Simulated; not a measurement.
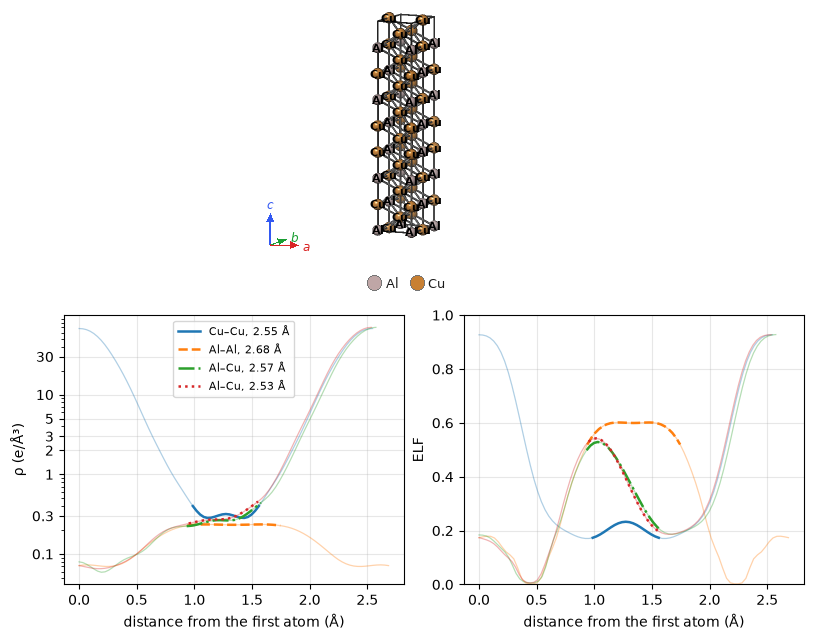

AlCu3 (interface cell). Valence charge density (pseudo) and electron localisation function along straight lines between neighbouring atoms. Thin, pale parts lie inside the atomic spheres. The structure is drawn too.

Computed without spin polarisation.

Theory: DFT PBEsol, scalar-relativistic, plane waves, PAW.

In a PAW calculation such maps are meaningful between the atoms, not at the nuclei.

> What can be read from the curves?

Cu–Cu (2.55 Å): ρ is about 0.32 e/Å³ halfway; the ELF is about 0.25 at the midpoint; no shared electron pair shows on this line.
Al–Al (2.68 Å): ρ at the midpoint is about 0.23 e/Å³; the ELF peaks at about 0.60 between the atoms.
Al–Cu (2.57 Å): the density is about 0.26 e/Å³ at the midpoint; the ELF is about 0.40 at the midpoint.
Al–Cu (2.53 Å): ρ at the midpoint is about 0.27 e/Å³; the ELF is about 0.40 at the midpoint.

The PBEsol cell relaxation behind this (32 atoms in its input) took 16 min (wall time) on 4 threads of Arm Neoverse V2, with a peak memory of 5.4 GiB. The host was shared, so the time is rough. The program was a development build.
